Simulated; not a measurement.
A periodic structure is given below.

```xyz
6
Lattice="3.6044 0.0000 0.0000 0.0000 3.6044 0.0000 0.0000 0.0000 5.2644" Properties=species:S:1:pos:R:3 pbc="T T T"
Hf    1.8022    1.8022    2.6322
Hf    0.0000    0.0000    0.0000
O     0.0000    1.8022    3.6495
O     1.8022    0.0000    4.2471
O     1.8022    0.0000    1.6149
O     0.0000    1.8022    1.0173
```

> Interpret the file: composition, symmetry and coordination.

The formula is HfO2. It is primitive tetragonal, space group P4_2/nmc (No. 137). Cell content 2 Hf, 4 O; Z = 2. About every Hf there are eight O in a distorted cubic arrangement at 2.07 to 2.42 Å. Each O atom is coordinated by four Hf in a distorted tetrahedral arrangement at 2.07 to 2.42 Å. Some metal-metal contacts may not be counted. The bonds build a three-dimensional framework.

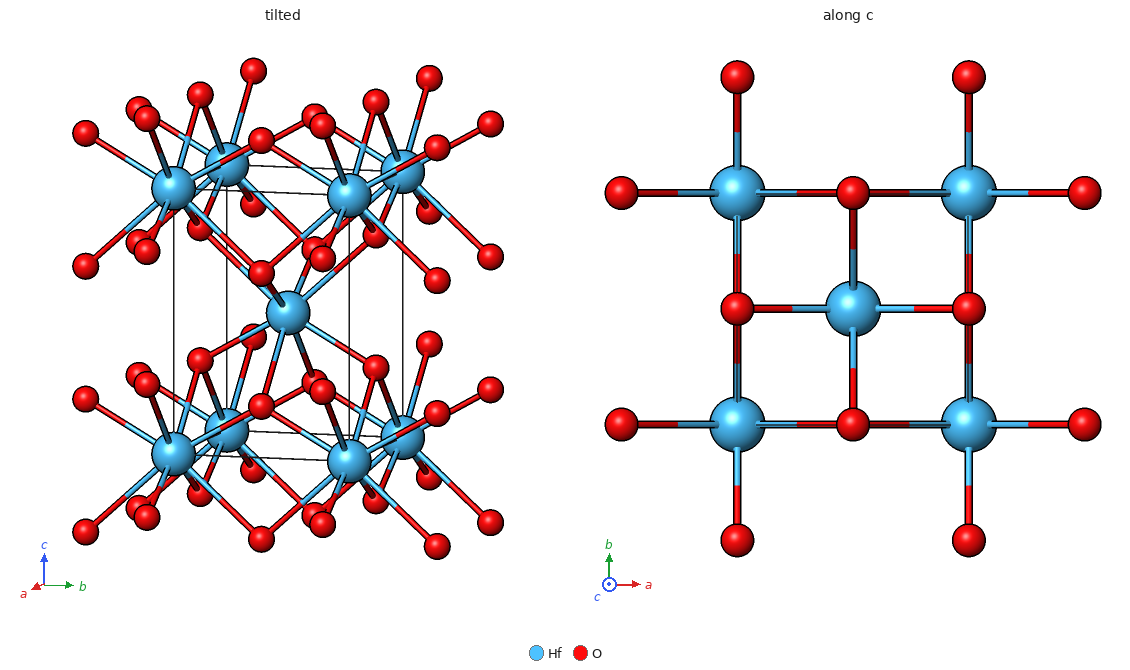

The crystal in a ball-and-stick representation, seen slightly off an axis and along the c axis. One conventional unit cell is outlined, and atoms on its boundary appear in each equivalent place. A few atoms beyond the faces are included. Colours: hafnium blue, oxygen red.

Origin of the cell: a structure listed in the Materials Project. What is shown is the relaxed result from the program, DFT PBE, scalar-relativistic, plane waves, PAW.

Cost: the PBE cell relaxation behind this (6 atoms in its input) needed 23 s (wall time) on one thread of AMD EPYC 7R43 (Zen 3), with a peak memory of 0.44 GiB. Launch command: `dft run input.yaml --threads 1 --pin off --max-ram 3072MiB --backend cpu --events-out ev --progress --plain --runs-dir out`. The host was shared, and the program was a development build.
